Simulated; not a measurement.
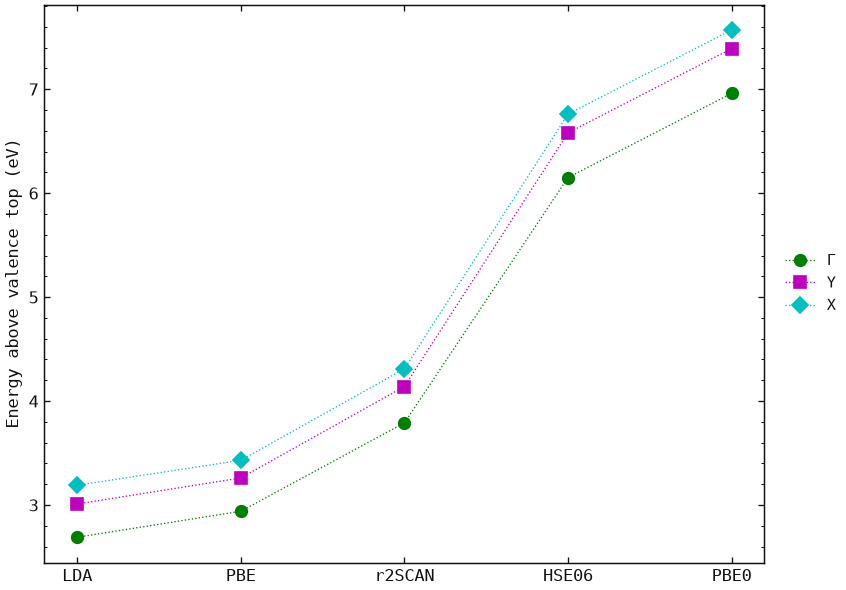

Lowest conduction level at each named k point, counted from the valence-band top at Γ, by several methods on one cell of F, space group Cmce, 4 atoms in the primitive cell, relaxed with r2SCAN+rVV10; a = 2.95 Å, b = 2.95 Å, c = 6.54 Å, α = 90.00°, β = 90.00°, γ = 66.15°. All runs are without spin-orbit coupling and carry no moments. In reduced coordinates of the cell that was run, Y is (−0.5, −0.5, 0) and X is (0.356, −0.356, 0). The cell is at 5 GPa in PBE.

Does HSE06 shift these levels rigidly from PBE?

The shifts are +3.21 eV at Γ, +3.32 eV at Y and +3.33 eV at X, and at points that aren't plotted +3.31 eV (Z), +3.33 eV (S), +3.35 eV (R), +3.36 eV (T) and +3.36 eV (A): over the named points that both runs hold, a spread of 0.15 eV on a mean of 3.32 eV, so one shift describes them well.

How do the methods rank at Γ?

From low to high: LDA 2.69, PBE 2.94, r2SCAN 3.79, HSE06 6.15, PBE0 6.96 eV.

Do the methods agree on which of these conduction levels is lowest?

Yes: all put it at Γ.

```
method  program  Γ (eV)  Y (eV)  X (eV)
   LDA  unnamed    2.69    3.01    3.19
   PBE  unnamed    2.94    3.26    3.43
r2SCAN  unnamed    3.79    4.14    4.31
 HSE06  unnamed    6.15    6.58    6.76
  PBE0  unnamed    6.96    7.39    7.57
```

Settings. LDA: built-in PAW set, 10×10×4 k mesh, 420 eV cutoff, fixed occupations. PBE: built-in PAW set, 10×10×4 k mesh, 420 eV cutoff, Fermi-Dirac smearing of 0.02 eV. r2SCAN: built-in PAW set, 10×10×4 k mesh, 500 eV cutoff, fixed occupations. HSE06: built-in PAW set, 6×6×4 k mesh, 420 eV cutoff, fixed occupations. PBE0: built-in PAW set, 6×6×4 k mesh, 420 eV cutoff, fixed occupations.

These are five of the 7 methods that were run on this cell. The cell comes from a database of computed structures, and whether it is the stable form of this composition wasn't checked. LDA, r2SCAN, HSE06 and PBE0: the PAW data sets were made with another functional. LDA, GGA and most meta-GGA functionals understate gaps. In reduced coordinates of the cell that was run, Z is (0, 0, −0.5), S is (0, −0.5, 0), R is (0, −0.5, −0.5), T is (−0.5, −0.5, −0.5) and A is (0.356, −0.356, −0.5).

Wall times with 4 atoms in the input: LDA single point, 5.1 s; PBE band structure, 6.5 s; r2SCAN single point, 10 s; HSE06 single point, 1.8 min; PBE0 single point, 1.9 min. They ran on 2 threads of Arm Neoverse N1. Launch command: `dft run input.yaml --threads 2 --pin off --max-ram 2211MiB --backend cpu --events-out ev --progress --plain --runs-dir out`. This isn't a like-for-like benchmark. The hosts were shared with other jobs. The program was a development build.
